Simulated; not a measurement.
## Phonon calculation, with input and output: HfS (part 2 of 2)

Continued. System: HfS (P-6m2, 2 atoms in the cell). Method: DFT LDA, scalar-relativistic, plane waves, PAW, no spin polarisation; cutoff 420 eV, 12×12×12 k-mesh, Fermi–Dirac smearing of 0.15 eV. The structure derives from a Materials Project entry. It belongs to a series of runs on one base structure; here: response run with fd0.1.

Geometry of the input (Å; fractional positions):
```
3.3358  0.0000  0.0000
-1.6679  2.8889  0.0000
0.0000  0.0000  3.3773
Hf 0.0000  0.0000  0.0000
S  0.6667  0.3333  0.5000
```

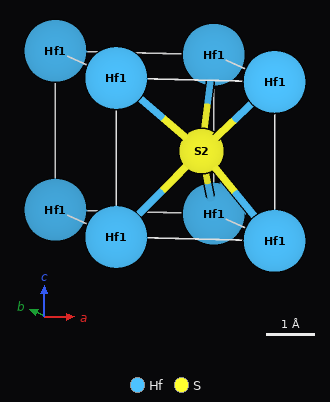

Fig. 1: The input geometry (ball-and-stick view of the cell of the calculation, seen slightly off an axis; atoms are numbered from 1 in the order of the input).

## Output, continued
```
SCF iter   1: F=—  HF=-16349.817174 eV  |F-HF|=—  |Δ(HF+E_count)|=         —  Δρ=3.71e-3  dr2=4.47e-3  ethr=1.38e-5  ⟨swp⟩=1.8  Hψ=23757  notcnv=0
preconditioner: auto → none  [metal: Δε(μ)=0.074 eV  Ē_g=17.936 eV  σ=0.150 eV  W_gap=0.12  n_scr=8 (ndim 8)  ℏωp=35.7 eV  f_vac=0.000  D(μ)=0.24/eV (n_scr^D=0)]
SCF iter   2: F=—  HF=-16349.815553 eV  |F-HF|=—  |Δ(HF+E_count)|=   1.62e-3  Δρ=1.48e-3  dr2=2.11e-4  ethr=1.38e-5  ⟨swp⟩=2.0  Hψ=5783  notcnv=0
SCF iter   3: F=—  HF=-16349.815478 eV  |F-HF|=—  |Δ(HF+E_count)|=   7.45e-5  Δρ=6.41e-4  dr2=2.72e-5  ethr=6.61e-7  ⟨swp⟩=2.0  Hψ=7083  notcnv=0
SCF iter   4: F=—  HF=-16349.815470 eV  |F-HF|=—  |Δ(HF+E_count)|=   8.00e-6  Δρ=2.11e-4  dr2=2.89e-6  ethr=8.49e-8  ⟨swp⟩=2.0  Hψ=4286  notcnv=0
SCF iter   5: F=—  HF=-16349.815465 eV  |F-HF|=—  |Δ(HF+E_count)|=   4.69e-6  Δρ=3.21e-5  dr2=8.65e-8  ethr=9.04e-9  ⟨swp⟩=2.7  Hψ=6537  notcnv=0
SCF iter   6: F=—  HF=-16349.815465 eV  |F-HF|=—  |Δ(HF+E_count)|=   5.09e-9  Δρ=7.16e-6  dr2=2.12e-8  ethr=2.70e-10  ⟨swp⟩=2.0  Hψ=7162  notcnv=0
SCF iter   7: F=—  HF=-16349.815465 eV  |F-HF|=—  |Δ(HF+E_count)|=   1.10e-8  Δρ=1.24e-6  dr2=1.65e-10  ethr=6.63e-11  ⟨swp⟩=2.0  Hψ=7111  notcnv=0
SCF iter   8: F=-16349.815465 eV  HF=-16349.815465 eV  |F-HF|=7.28e-12  |Δ(HF+E_count)|=  7.28e-12  Δρ=1.58e-7  dr2=8.46e-12  ethr=1.00e-12  ⟨swp⟩=4.0  Hψ=13998  notcnv=0
SCF 8 converged in 8 iterations: F = -16349.815465 eV  dr2 = 8.46e-12
iter 1 solved again at ethr=8.16e-7 eV; its pass at ethr=3.10e-3 eV (dr2=2.61e-4 eV) is discarded
SCF iter   1: F=—  HF=-16349.815343 eV  |F-HF|=—  |Δ(HF+E_count)|=         —  Δρ=1.13e-3  dr2=2.60e-4  ethr=8.16e-7  ⟨swp⟩=2.7  Hψ=71805  notcnv=0
SCF iter   2: F=—  HF=-16349.815291 eV  |F-HF|=—  |Δ(HF+E_count)|=   5.25e-5  Δρ=5.27e-4  dr2=3.67e-5  ethr=8.13e-7  ⟨swp⟩=2.0  Hψ=12381  notcnv=0
SCF iter   3: F=—  HF=-16349.815288 eV  |F-HF|=—  |Δ(HF+E_count)|=   2.28e-6  Δρ=1.16e-4  dr2=2.14e-6  ethr=1.15e-7  ⟨swp⟩=1.0  Hψ=10896  notcnv=0
SCF iter   4: F=—  HF=-16349.815286 eV  |F-HF|=—  |Δ(HF+E_count)|=   2.13e-6  Δρ=1.46e-5  dr2=6.10e-8  ethr=6.70e-9  ⟨swp⟩=2.0  Hψ=16948  notcnv=0
SCF iter   5: F=—  HF=-16349.815286 eV  |F-HF|=—  |Δ(HF+E_count)|=   1.50e-8  Δρ=4.87e-6  dr2=7.62e-9  ethr=1.91e-10  ⟨swp⟩=2.0  Hψ=18799  notcnv=0
SCF iter   6: F=—  HF=-16349.815286 eV  |F-HF|=—  |Δ(HF+E_count)|=   2.30e-9  Δρ=1.71e-6  dr2=5.54e-10  ethr=2.38e-11  ⟨swp⟩=2.0  Hψ=18292  notcnv=0
SCF iter   7: F=-16349.815286 eV  HF=-16349.815286 eV  |F-HF|=3.64e-12  |Δ(HF+E_count)|=  1.96e-10  Δρ=5.49e-7  dr2=3.06e-11  ethr=1.00e-12  ⟨swp⟩=4.8  Hψ=42421  notcnv=0
SCF 9 converged in 7 iterations: F = -16349.815286 eV  dr2 = 3.06e-11
iter 1 solved again at ethr=2.30e-6 eV; its pass at ethr=3.10e-3 eV (dr2=7.35e-4 eV) is discarded
SCF iter   1: F=—  HF=-16349.815694 eV  |F-HF|=—  |Δ(HF+E_count)|=         —  Δρ=1.54e-3  dr2=7.48e-4  ethr=2.30e-6  ⟨swp⟩=2.3  Hψ=25915  notcnv=0
preconditioner: auto → none  [metal: Δε(μ)=0.074 eV  Ē_g=17.935 eV  σ=0.150 eV  W_gap=0.12  n_scr=8 (ndim 8)  ℏωp=35.7 eV  f_vac=0.000  D(μ)=0.24/eV (n_scr^D=0)]
SCF iter   2: F=—  HF=-16349.815480 eV  |F-HF|=—  |Δ(HF+E_count)|=   2.15e-4  Δρ=6.83e-4  dr2=6.53e-5  ethr=2.30e-6  ⟨swp⟩=2.0  Hψ=5440  notcnv=0
SCF iter   3: F=—  HF=-16349.815467 eV  |F-HF|=—  |Δ(HF+E_count)|=   1.33e-5  Δρ=2.62e-4  dr2=1.06e-5  ethr=2.04e-7  ⟨swp⟩=2.9  Hψ=7221  notcnv=0
SCF iter   4: F=—  HF=-16349.815467 eV  |F-HF|=—  |Δ(HF+E_count)|=   4.60e-7  Δρ=3.81e-5  dr2=2.06e-7  ethr=3.31e-8  ⟨swp⟩=1.9  Hψ=4710  notcnv=0
SCF iter   5: F=—  HF=-16349.815465 eV  |F-HF|=—  |Δ(HF+E_count)|=   1.50e-6  Δρ=7.74e-6  dr2=1.24e-8  ethr=6.45e-10  ⟨swp⟩=2.0  Hψ=6941  notcnv=0
SCF iter   6: F=—  HF=-16349.815465 eV  |F-HF|=—  |Δ(HF+E_count)|=   2.95e-9  Δρ=3.57e-6  dr2=3.96e-9  ethr=3.88e-11  ⟨swp⟩=2.0  Hψ=7254  notcnv=0
SCF iter   7: F=—  HF=-16349.815465 eV  |F-HF|=—  |Δ(HF+E_count)|=   1.76e-9  Δρ=9.85e-7  dr2=2.04e-10  ethr=1.24e-11  ⟨swp⟩=2.0  Hψ=6217  notcnv=0
SCF iter   8: F=-16349.815465 eV  HF=-16349.815465 eV  |F-HF|=7.28e-12  |Δ(HF+E_count)|=  7.28e-11  Δρ=1.74e-7  dr2=1.09e-11  ethr=1.00e-12  ⟨swp⟩=4.7  Hψ=14764  notcnv=0
SCF 10 converged in 8 iterations: F = -16349.815465 eV  dr2 = 1.09e-11
WARN: the harmonic batch is taken at displacements of 0.025 Å and a dr2 threshold of 1.0e-9 eV from here on, in place of the typed 0.1 Å and 1.0e-9 eV, a step that its levels, its solves or its constants may not bear out (scf.occupations.method, Limitations); of what is allowed (1 % of a squared frequency or a pattern's product, and what the solves leave) the two part by 2.35
the harmonic batch is solved at displacements of 0.0125 Å and a dr2 threshold of 1.0e-9 eV too, to whose constants those of 0.025 Å and 1.0e-9 eV are held (scf.occupations.method, Limitations)
SCF iter   1: F=—  HF=-16349.823675 eV  |F-HF|=—  |Δ(HF+E_count)|=         —  Δρ=6.84e-3  dr2=1.26e-2  ethr=1.77e-3  ⟨swp⟩=5.0  Hψ=12217  notcnv=0
SCF iter   2: F=—  HF=-16349.820901 eV  |F-HF|=—  |Δ(HF+E_count)|=   2.77e-3  Δρ=4.21e-3  dr2=5.89e-3  ethr=3.95e-5  ⟨swp⟩=1.0  Hψ=3858  notcnv=0
SCF iter   3: F=—  HF=-16349.818923 eV  |F-HF|=—  |Δ(HF+E_count)|=   1.98e-3  Δρ=9.39e-4  dr2=3.24e-4  ethr=1.84e-5  ⟨swp⟩=2.0  Hψ=4421  notcnv=0
SCF iter   4: F=—  HF=-16349.818681 eV  |F-HF|=—  |Δ(HF+E_count)|=   2.42e-4  Δρ=2.77e-4  dr2=1.09e-5  ethr=1.01e-6  ⟨swp⟩=2.0  Hψ=4920  notcnv=0
SCF iter   5: F=—  HF=-16349.818673 eV  |F-HF|=—  |Δ(HF+E_count)|=   8.08e-6  Δρ=5.47e-5  dr2=1.31e-6  ethr=3.40e-8  ⟨swp⟩=2.0  Hψ=4421  notcnv=0
SCF iter   6: F=—  HF=-16349.818672 eV  |F-HF|=—  |Δ(HF+E_count)|=   1.09e-6  Δρ=2.88e-5  dr2=4.11e-7  ethr=4.09e-9  ⟨swp⟩=2.0  Hψ=4999  notcnv=0
SCF iter   7: F=—  HF=-16349.818672 eV  |F-HF|=—  |Δ(HF+E_count)|=   1.66e-7  Δρ=6.60e-6  dr2=1.29e-8  ethr=1.29e-9  ⟨swp⟩=2.0  Hψ=4304  notcnv=0
SCF iter   8: F=-16349.818672 eV  HF=-16349.818672 eV  |F-HF|=9.82e-11  |Δ(HF+E_count)|=   3.73e-9  Δρ=9.40e-7  dr2=1.86e-10  ethr=3.13e-12  ⟨swp⟩=3.6  Hψ=12523  notcnv=0
SCF 11 converged in 8 iterations: F = -16349.818672 eV  dr2 = 1.86e-10
iter 1 solved again at ethr=7.79e-7 eV; its pass at ethr=3.10e-3 eV (dr2=2.49e-4 eV) is discarded
SCF iter   1: F=—  HF=-16349.817930 eV  |F-HF|=—  |Δ(HF+E_count)|=         —  Δρ=1.40e-3  dr2=2.47e-4  ethr=7.79e-7  ⟨swp⟩=2.7  Hψ=71907  notcnv=0
preconditioner: auto → none  [metal: Δε(μ)=0.055 eV  Ē_g=17.935 eV  σ=0.150 eV  W_gap=0.09  n_scr=8 (ndim 8)  ℏωp=35.7 eV  f_vac=0.000  D(μ)=0.24/eV (n_scr^D=0)]
SCF iter   2: F=—  HF=-16349.817835 eV  |F-HF|=—  |Δ(HF+E_count)|=   9.46e-5  Δρ=5.85e-4  dr2=2.24e-5  ethr=7.71e-7  ⟨swp⟩=2.0  Hψ=14816  notcnv=0
SCF iter   3: F=—  HF=-16349.817826 eV  |F-HF|=—  |Δ(HF+E_count)|=   8.60e-6  Δρ=1.50e-4  dr2=1.54e-6  ethr=7.01e-8  ⟨swp⟩=2.5  Hψ=15272  notcnv=0
SCF iter   4: F=—  HF=-16349.817825 eV  |F-HF|=—  |Δ(HF+E_count)|=   1.10e-6  Δρ=1.77e-5  dr2=4.49e-8  ethr=4.83e-9  ⟨swp⟩=2.1  Hψ=18395  notcnv=0
SCF iter   5: F=—  HF=-16349.817825 eV  |F-HF|=—  |Δ(HF+E_count)|=  4.37e-11  Δρ=5.64e-6  dr2=8.61e-9  ethr=1.40e-10  ⟨swp⟩=2.0  Hψ=19259  notcnv=0
SCF iter   6: F=—  HF=-16349.817825 eV  |F-HF|=—  |Δ(HF+E_count)|=   1.88e-9  Δρ=1.74e-6  dr2=1.08e-9  ethr=2.69e-11  ⟨swp⟩=2.0  Hψ=18672  notcnv=0
SCF iter   7: F=-16349.817825 eV  HF=-16349.817825 eV  |F-HF|=5.46e-12  |Δ(HF+E_count)|=  4.18e-10  Δρ=5.41e-7  dr2=3.18e-11  ethr=1.00e-12  ⟨swp⟩=3.3  Hψ=48642  notcnv=0
SCF 12 converged in 7 iterations: F = -16349.817825 eV  dr2 = 3.18e-11
iter 1 solved again at ethr=3.47e-6 eV; its pass at ethr=3.10e-3 eV (dr2=1.11e-3 eV) is discarded
SCF iter   1: F=—  HF=-16349.818297 eV  |F-HF|=—  |Δ(HF+E_count)|=         —  Δρ=1.85e-3  dr2=1.12e-3  ethr=3.47e-6  ⟨swp⟩=2.0  Hψ=24473  notcnv=0
preconditioner: auto → none  [metal: Δε(μ)=0.073 eV  Ē_g=17.935 eV  σ=0.150 eV  W_gap=0.12  n_scr=8 (ndim 8)  ℏωp=35.7 eV  f_vac=0.000  D(μ)=0.24/eV (n_scr^D=0)]
SCF iter   2: F=—  HF=-16349.817895 eV  |F-HF|=—  |Δ(HF+E_count)|=   4.02e-4  Δρ=7.38e-4  dr2=5.30e-5  ethr=3.47e-6  ⟨swp⟩=2.0  Hψ=5822  notcnv=0
SCF iter   3: F=—  HF=-16349.817876 eV  |F-HF|=—  |Δ(HF+E_count)|=   1.96e-5  Δρ=3.21e-4  dr2=6.82e-6  ethr=1.66e-7  ⟨swp⟩=2.0  Hψ=7086  notcnv=0
SCF iter   4: F=—  HF=-16349.817872 eV  |F-HF|=—  |Δ(HF+E_count)|=   3.13e-6  Δρ=1.06e-4  dr2=7.25e-7  ethr=2.13e-8  ⟨swp⟩=2.0  Hψ=4273  notcnv=0
SCF iter   5: F=—  HF=-16349.817871 eV  |F-HF|=—  |Δ(HF+E_count)|=   1.69e-6  Δρ=1.58e-5  dr2=1.91e-8  ethr=2.26e-9  ⟨swp⟩=2.5  Hψ=5845  notcnv=0
SCF iter   6: F=—  HF=-16349.817871 eV  |F-HF|=—  |Δ(HF+E_count)|=  8.69e-10  Δρ=1.87e-6  dr2=1.20e-9  ethr=5.95e-11  ⟨swp⟩=2.0  Hψ=7146  notcnv=0
SCF iter   7: F=-16349.817871 eV  HF=-16349.817871 eV  |F-HF|=4.73e-11  |Δ(HF+E_count)|=  5.58e-10  Δρ=5.49e-7  dr2=5.05e-11  ethr=1.00e-12  ⟨swp⟩=5.0  Hψ=16685  notcnv=0
SCF 13 converged in 7 iterations: F = -16349.817871 eV  dr2 = 5.05e-11
iter 1 solved again at ethr=2.16e-7 eV; its pass at ethr=3.10e-3 eV (dr2=6.93e-5 eV) is discarded
SCF iter   1: F=—  HF=-16349.817839 eV  |F-HF|=—  |Δ(HF+E_count)|=         —  Δρ=5.67e-4  dr2=6.50e-5  ethr=2.16e-7  ⟨swp⟩=2.9  Hψ=73479  notcnv=0
SCF iter   2: F=—  HF=-16349.817827 eV  |F-HF|=—  |Δ(HF+E_count)|=   1.24e-5  Δρ=2.64e-4  dr2=9.16e-6  ethr=2.03e-7  ⟨swp⟩=2.0  Hψ=12413  notcnv=0
SCF iter   3: F=—  HF=-16349.817825 eV  |F-HF|=—  |Δ(HF+E_count)|=   1.38e-6  Δρ=5.82e-5  dr2=5.34e-7  ethr=2.86e-8  ⟨swp⟩=1.0  Hψ=10899  notcnv=0
SCF iter   4: F=—  HF=-16349.817825 eV  |F-HF|=—  |Δ(HF+E_count)|=   1.30e-7  Δρ=6.77e-6  dr2=1.11e-8  ethr=1.67e-9  ⟨swp⟩=2.0  Hψ=17064  notcnv=0
SCF iter   5: F=—  HF=-16349.817825 eV  |F-HF|=—  |Δ(HF+E_count)|=   3.06e-9  Δρ=1.81e-6  dr2=5.04e-10  ethr=3.48e-11  ⟨swp⟩=2.0  Hψ=18770  notcnv=0
SCF iter   6: F=-16349.817825 eV  HF=-16349.817825 eV  |F-HF|=1.82e-11  |Δ(HF+E_count)|=  9.46e-11  Δρ=4.61e-7  dr2=3.93e-11  ethr=1.00e-12  ⟨swp⟩=4.6  Hψ=39355  notcnv=0
SCF 14 converged in 6 iterations: F = -16349.817825 eV  dr2 = 3.93e-11
iter 1 solved again at ethr=5.87e-7 eV; its pass at ethr=3.10e-3 eV (dr2=1.88e-4 eV) is discarded
SCF iter   1: F=—  HF=-16349.817928 eV  |F-HF|=—  |Δ(HF+E_count)|=         —  Δρ=7.71e-4  dr2=1.87e-4  ethr=5.87e-7  ⟨swp⟩=2.8  Hψ=27072  notcnv=0
SCF iter   2: F=—  HF=-16349.817876 eV  |F-HF|=—  |Δ(HF+E_count)|=   5.25e-5  Δρ=3.42e-4  dr2=1.64e-5  ethr=5.85e-7  ⟨swp⟩=2.0  Hψ=5431  notcnv=0
SCF iter   3: F=—  HF=-16349.817873 eV  |F-HF|=—  |Δ(HF+E_count)|=   2.68e-6  Δρ=1.31e-4  dr2=2.65e-6  ethr=5.11e-8  ⟨swp⟩=2.8  Hψ=7125  notcnv=0
SCF iter   4: F=—  HF=-16349.817871 eV  |F-HF|=—  |Δ(HF+E_count)|=   2.26e-6  Δρ=1.90e-5  dr2=5.06e-8  ethr=8.27e-9  ⟨swp⟩=1.9  Hψ=4601  notcnv=0
SCF iter   5: F=—  HF=-16349.817871 eV  |F-HF|=—  |Δ(HF+E_count)|=   1.32e-9  Δρ=3.47e-6  dr2=1.73e-9  ethr=1.58e-10  ⟨swp⟩=2.0  Hψ=6917  notcnv=0
SCF iter   6: F=—  HF=-16349.817871 eV  |F-HF|=—  |Δ(HF+E_count)|=  1.04e-10  Δρ=1.56e-6  dr2=9.82e-10  ethr=1.00e-12  ⟨swp⟩=5.2  Hψ=17207  notcnv=0
SCF iter   7: F=-16349.817871 eV  HF=-16349.817871 eV  |F-HF|=5.46e-12  |Δ(HF+E_count)|=  5.17e-10  Δρ=2.70e-7  dr2=8.53e-12  ethr=1.00e-12  ⟨swp⟩=3.1  Hψ=17590  notcnv=0
SCF 15 converged in 7 iterations: F = -16349.817871 eV  dr2 = 8.53e-12
the harmonic batch is taken at displacements of 0.0125 Å and a dr2 threshold of 1.0e-9 eV from here on, in place of 0.025 Å and 1.0e-9 eV, a step that its levels, its solves or its constants may not bear out (scf.occupations.method, Limitations); of what is allowed (1 % of a squared frequency or a pattern's product, and what the solves leave) the two part by 0.12
SCF converged after 8 iterations
Free energy (F): -16349.818672 eV
Harris-Foulkes:  -16349.818672 eV  (|F-HF|=9.82e-11)
Internal energy: -16349.797667 eV  (E = F + TS)
E sigma→0 (E₀):  -16349.808169 eV
Entropy (-TS):   -0.021005 eV (-10.502 meV/atom)
Fermi energy:    19.153646 eV
--- Per-component energies (eV) ---
  E_band       = 62.237216
  E_kinetic    = 538.296177
  E_local      = -5567.334033  (includes V_loc(G=0)·N_el)
  E_nonlocal   = -1203.839805
  E_hartree    = 2621.785511
  E_xc         = -396.949446
  E_vxc        = -358.575122  (∫ρ·V_xc dr)
  E_paw        = -7254.356859  (= ΣΔE_a)
  E_vpaw       = 1410.119085  (= ΣTr[D̂ρ^β])
  E_aug_tail   = 0.000000  (compensation charges beyond the density's cutoff)
  E_ewald      = -5090.009653
  E_core_change = 2.610440  (= ΣΔE_core)
  E_smearing   = -0.021005  (= −TS)
  E_closure    = -0.000000  (closes the sum)
  Σ components = -16349.818672   (vs F -16349.818672, Δ=0.00e0)
--- Forces (eV/Å), atoms counted from 1 ---
  atom   1  Hf     0.00000000     0.00000000     0.00000000
  atom   2  S      0.00000000     0.00000000     0.00000000
  max |Σ_I F_I| component: 2.87e-16 eV/Å
--- Band table (eV; the first three rows and the last of 133) ---
  k-point 0: bands = ["-43.1896", "-11.9774", "-11.7043", "-11.7043", "2.7375", "6.7917", "6.7934", "6.7934", "6.7947", "6.7947", "6.8312", "6.8813", "15.1682", "15.1682", "15.5235", "15.9376", "21.1021", "21.8423", "21.8423", "22.3384", "22.3384"]
  k-point 1: bands = ["-43.1889", "-12.0015", "-11.7024", "-11.7024", "2.8322", "6.7897", "6.7916", "6.7916", "6.7969", "6.7969", "6.8311", "6.8814", "14.5708", "15.2062", "15.2062", "16.7989", "21.0493", "21.0493", "21.3144", "23.0477", "23.0477"]
  k-point 2: bands = ["-43.1870", "-12.0667", "-11.6972", "-11.6972", "3.1024", "6.7845", "6.7879", "6.7879", "6.8017", "6.8017", "6.8306", "6.8814", "13.3852", "15.3092", "15.3092", "17.8064", "20.1912", "20.1912", "21.8485", "23.3810", "23.3810"]
  k-point 132: bands = ["-43.1549", "-12.1814", "-11.9919", "-11.9481", "4.6759", "6.7985", "6.7996", "6.8064", "6.8069", "6.8315", "6.8640", "6.9009", "11.7094", "12.6001", "14.1577", "18.9350", "21.8313", "23.3394", "23.6296", "25.1868", "25.4292"]
--- Phonons: 4 displaced members + reference (amplitude 0.0125 Å, Σ member SCF iterations 27) ---
  symmetry images taken by loose's conditions (phonons.symmetry_images: auto; settled by the asymmetry read); asymmetry of the core-correction force 1.3e-7 eV/Å at the most on a site, 1.4e-7 eV/Å summed over every site of the supercell
  ASR residual: 2.849e-4 → 0.000e0 eV/Å²; symmetrization residual: 1.523e-4 eV/Å²
  largest component of a force at the reference: 2.2e-16 eV/Å
  ASR residual per site (eV/Å²): 2.85e-4 2.78e-4
  Γ frequencies (cm⁻¹): 0.00 0.00 0.00 320.34 329.24 329.24
  density of states and harmonic sums: on the 21×21×18 q-mesh, interpolated from the force constants of a 1×1×1 supercell (no non-analytic term)
  largest difference from the sums on the solved wave vectors: F 4.91e-1 eV, S 7.49e-4 and C_V 2.58e-4 eV/K
  zero-point energy: 0.077879 eV/cell   skipped modes (ω ≤ 0): 3   left out of the sums: 6.30e-5 of the cell's modes: C_V's classical limit lies that fraction below 3 k_B per atom; for a crystal, a wire or a layer, F and S can be off by more, and a phonons.interpolated_qmesh denser along its periods is the remedy for the sampling
```

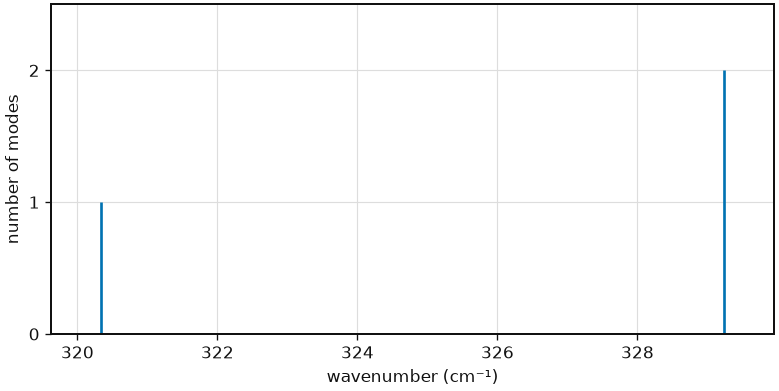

Fig. 2: Optical phonons at the zone centre (no LO–TO term); neighbouring modes closer than 3 cm⁻¹ are counted in one stick. 3 modes from 320 to 329 cm⁻¹, none imaginary.

Run time: the run behind this took 8.8 min (wall time) on one thread of Intel Xeon at 2.5 GHz (Skylake/Cascade Lake), with a peak memory of 0.67 GiB. The command was `dft run input.yaml --threads 1 --pin off --max-ram 3072MiB --backend cpu --events-out ev --progress --plain --runs-dir out`. The host was shared, so the time is rough. The program was a development build.
